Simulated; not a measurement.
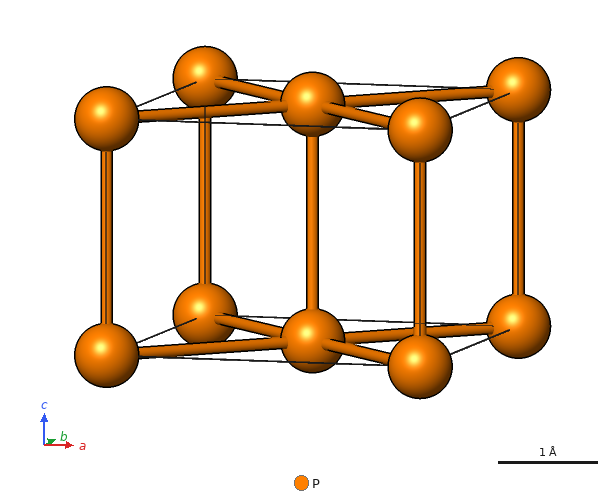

This ball-and-stick model is shown slightly off an axis. Lines trace the edges of the conventional unit cell.

Cell: a = 3.30 Å, b = 3.51 Å, c = 2.41 Å, α = 90.00°, β = 90.00°, γ = 90.00°.

The composition is P.

### Lattice type?

Base-centred orthorhombic.

### What is the Hermann-Mauguin symbol of the space group?

Cmmm (No. 65), with P on 2a.

### What kind of network do the bonds form?

The bonds build a three-dimensional framework.

The model was built from a structure as deposited in the Crystallography Open Database. The cell was then strained or its atoms displaced on purpose. A calculation with the program used it as input.

Timing: the PBE+D3(BJ) single point behind this took 28 s (wall time) on one thread of Intel Xeon Platinum 8488C (Sapphire Rapids), with a peak memory of 0.76 GiB. The host was shared, so the time is rough. The program was a development build.
